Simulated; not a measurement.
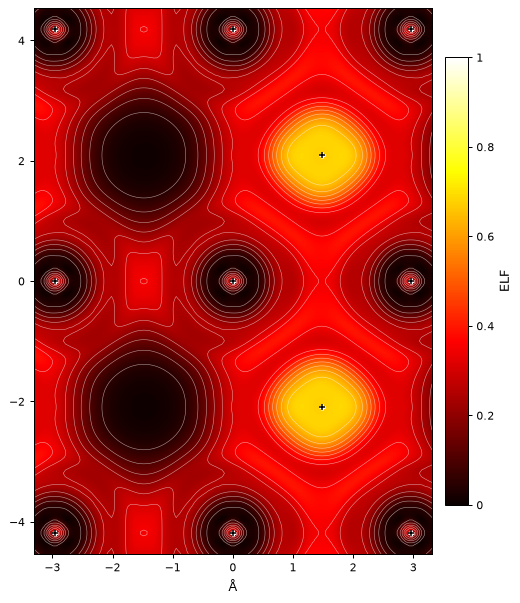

The electron localisation function on a plane through atoms (crosses mark nuclei in the plane).

Method: DFT PBEsol, scalar-relativistic, plane waves, PAW.

Candidates:
A. Ga$_{2}$Pt, a = 5.92 Å, b = 5.92 Å, c = 5.92 Å, α = 90.00°, β = 90.00°, γ = 90.00°. Space group Fm-3m.
B. MnV, a = 2.89 Å, b = 2.89 Å, c = 2.81 Å, α = 90.00°, β = 90.00°, γ = 90.00°. Space group P4/mmm; changed on purpose from its base cell (biaxial strain in the a-b plane, c and atoms relaxed: +2.0 %); computed pressure about −7 GPa in this cell; computed without spin polarisation.
C. W$_{4}$C$_{4}$F (slab), a = 2.90 Å, b = 4.05 Å, c = 24.94 Å, α = 90.00°, β = 90.00°, γ = 110.97°. Relaxed with some atoms or directions held in place (force components of up to 1.7 eV/Å remain); computed without spin polarisation.

Which candidate gave the map?

Answer. Candidate A: Ga$_{2}$Pt on the (110) plane of the conventional cell, which holds Ga and Pt. Ga–Pt (2.56 Å): the ELF is about 0.40 at the midpoint.

Wall-clock times: PBEsol cell relaxation (2 runs, 2 to 3 atoms), 21 to 23 s each on one thread; PBEsol relaxation (9 atoms), 4.8 min on 2 threads. They ran on various AMD EPYC, Arm Neoverse and Intel Xeon processors. Each time covers all that its run computed. The hosts were shared, so the times are rough. The program was a development build.
